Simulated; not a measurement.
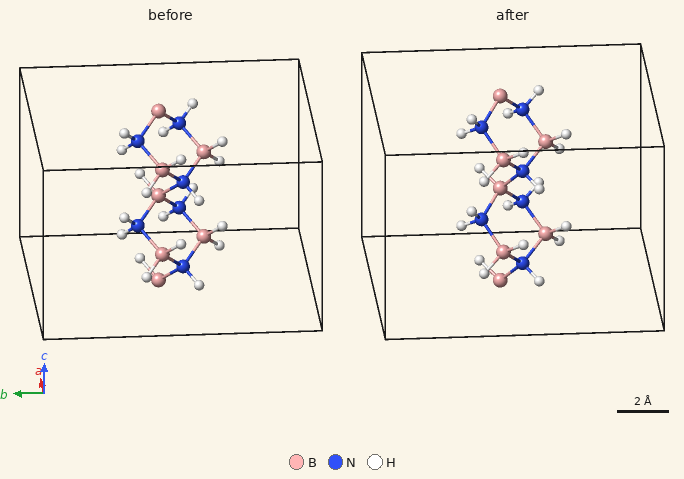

The structure of a wire of composition B$_{3}$H$_{10}$N$_{3}$ before (left) and after (right) a relaxation, at one scale.

The picture is a ball-and-stick view of the 2 repeat of the cell, with the vacuum cut short, seen from a free direction.

Case: wire along [0 0 1], 6 atoms a period, capped with H.

Level of theory: DFT PBE, scalar-relativistic, plane waves, PAW.

Input
```yaml
crystal:
  lattice:
    - [13.0, 0.0, 0.0]
    - [0.0, 13.3, 0.0]
    - [0.0, 0.0, 3.6246970245]
  atoms:
    - { symbol: B, position: [0.5386278385, 0.5377565339, 0.0] }
    - { symbol: B, position: [0.5386278385, 0.4014897285, 0.5] }
    - { symbol: "N", position: [0.6083335505, 0.4696231312, 0.75] }
    - { symbol: B, position: [0.3992164145, 0.5377565339, 0.5] }
    - { symbol: "N", position: [0.4689221265, 0.6058899366, 0.75] }
    - { symbol: "N", position: [0.4689221265, 0.4696231312, 0.25] }
    - { symbol: H, position: [0.5914775939, 0.5894141896, 0.1895459995] }
    - { symbol: H, position: [0.5914775939, 0.3498320728, 0.3104540005] }
    - { symbol: H, position: [0.4857780831, 0.3498320728, 0.6895459995] }
    - { symbol: H, position: [0.6536333409, 0.5139011218, 0.5875320004] }
    - { symbol: H, position: [0.6536333409, 0.4253451406, 0.9124679996] }
    - { symbol: H, position: [0.3463666591, 0.5894141896, 0.3104540005] }
    - { symbol: H, position: [0.3463666591, 0.4860988782, 0.6895459995] }
    - { symbol: H, position: [0.5142219169, 0.6501679272, 0.5875320004] }
    - { symbol: H, position: [0.4236223362, 0.6501679272, 0.9124679996] }
    - { symbol: H, position: [0.4236223362, 0.4253451406, 0.0875320004] }
basis:
  ecutwfc: 420
kpoints:
  mp_grid: { grid: [1, 1, 9] }
hamiltonian:
  xc: pbe
scf:
  occupations: { method: gaussian, width: 0.05 }
output:
  forces: true
  stress: true
  eigenvalues: true
  populations: true
  write_density: true
  write_potential: true
  elf: true
  volumetric_format: npy
relax:
  adjacent_minimum: "off"
  f_tol: 0.02
  max_steps: 45
  cell: { fix: [a, b, alpha, beta, gamma], stress_tol: 0.03 }
```

Command:
```bash
dft run input.yaml --threads 4 --pin off --max-ram 11264MiB --backend cpu --events-out ev --progress --plain --runs-dir out
```

Summarise the run.

Over 9 accepted moves (11 points after the start) the energy falls by 0.471 eV per cell of the calculation. The largest force component goes from 1.1 to 0.0046 eV/Å. The SCF was repeated twice at an unchanged geometry on a basis and grid sized afresh for the cell, which shifted the energy by 50.4 meV per cell of the calculation at most. The largest moves relative to the centre of the atoms, 0.28 Å, are those of H10 and H14. By element the largest moves are H 0.28 Å, N 0.13 Å, B 0.08 Å. Along the periodic axis the drawn cell goes c 7.249 → 7.905 Å (+9.0 %). Near-neighbour distances that change, for instance: B1–H7 1.190 → 1.228 Å, B2–N3 1.570 → 1.600 Å, B2–H9 1.190 → 1.214 Å, B2–N6 1.570 → 1.587 Å. Among the angles between lasting bonds that change: B1–N5–B4 109.5° → 117.8°, B1–N6–B2 109.5° → 114.8°, B2–N6–H16 109.5° → 104.4°.

Time and hardware: the PBE cell relaxation behind this (16 atoms in its input) took 1.9 min on 4 threads of Intel Xeon at 2.5 GHz (Skylake/Cascade Lake), with a peak memory of 0.94 GiB. The host was shared, and the program was a development build.
